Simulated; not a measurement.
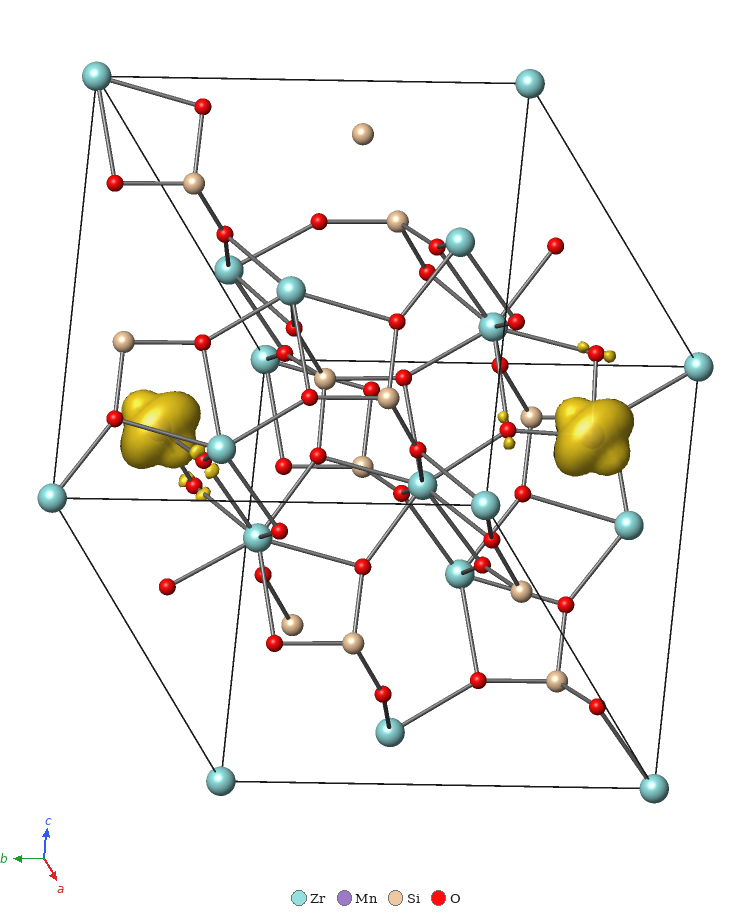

Figure 1: Zr8MnSi7O32 (cell with a defect). Isosurface of the spin density at +0.15 e/Å³ (yellow), seen at an oblique angle. Sticks mark near contacts.

Spin-polarised.

All numbers below come from DFT PBE, scalar-relativistic, plane waves, PAW.

In a PAW calculation such maps are meaningful between the atoms, not at the nuclei.

Question: Where is the spin, and how is it ordered?

Answer: The largest spin moments sit on Mn: +2.1 μB in one cell of 48 atoms, with smaller moments on other sites: O (up to +0.06 μB): a single local moment. The cell of the calculation (48 atoms) carries 3.0 μB of net spin moment.

The PBE relaxation behind this took 3.2 min of wall time on 4 threads of Intel Xeon Platinum 8488C (Sapphire Rapids). Shared host; development build.
